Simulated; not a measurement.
Structure data:

```
CELL_PARAMETERS angstrom
4.01942 0.00000 0.00000
0.00000 4.01942 0.00000
0.00000 0.00000 10.64260
ATOMIC_POSITIONS crystal
Hf 0.00000 0.00000 0.00000
Hf 0.00000 0.50000 0.25000
O 0.00000 0.50000 0.45172
O 0.00000 0.00000 0.20172
O 0.00000 0.50000 0.04828
O 0.50000 0.50000 0.29828
Hf 0.50000 0.50000 0.50000
Hf 0.50000 0.00000 0.75000
O 0.50000 0.00000 0.95172
O 0.50000 0.50000 0.70172
O 0.50000 0.00000 0.54828
O 0.00000 0.00000 0.79828
```

**Say what kind of structure these coordinates give.**

Chemical formula HfO2. Its lattice is body-centred tetragonal, its space group I4_1/amd (No. 141). The structure is of the kind named anatase. One cell contains 4 Hf, 8 O, 12 atoms in all. About every Hf there are six O at 2.07 to 2.15 Å. O is linked to three Hf at 2.07 to 2.15 Å. Some metal-metal contacts may not be counted. The bonds build a three-dimensional framework.

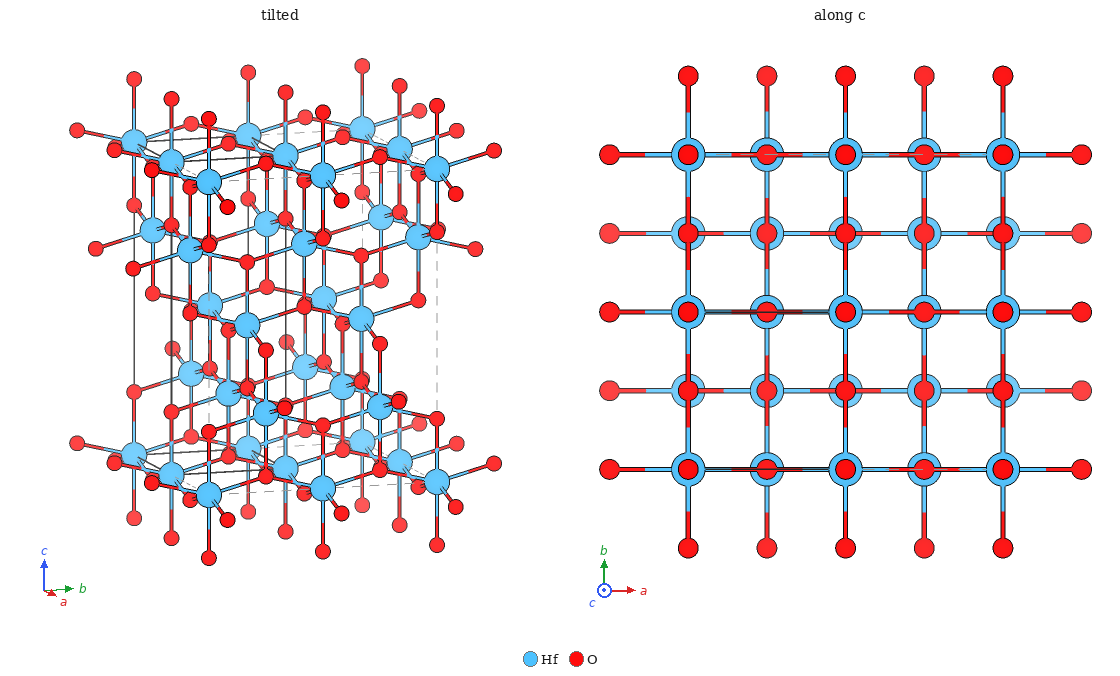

Crystal structure, ball-and-stick style, seen slightly off an axis and along the c axis. Shown are 2×2×1 repeats of the conventional unit cell, one of them outlined in solid lines. Some atoms of the next cells are drawn as well.

The model was built from a structure listed in the Materials Project, with elements exchanged, so it need not be a known form of the compound. The structure drawn was relaxed with DFT PBE, scalar-relativistic, plane waves, PAW.

A run of the PBE cell relaxation behind this (6 atoms in its input) needed 20 s of wall time on 2 threads of Intel Xeon Platinum 8375C (Ice Lake), with a peak memory of 0.56 GiB. Command: `dft run input.yaml --threads 2 --pin off --max-ram 5120MiB --backend cpu --events-out ev --progress --plain --runs-dir out`. The host was shared, so the time is rough. The program was a development build.
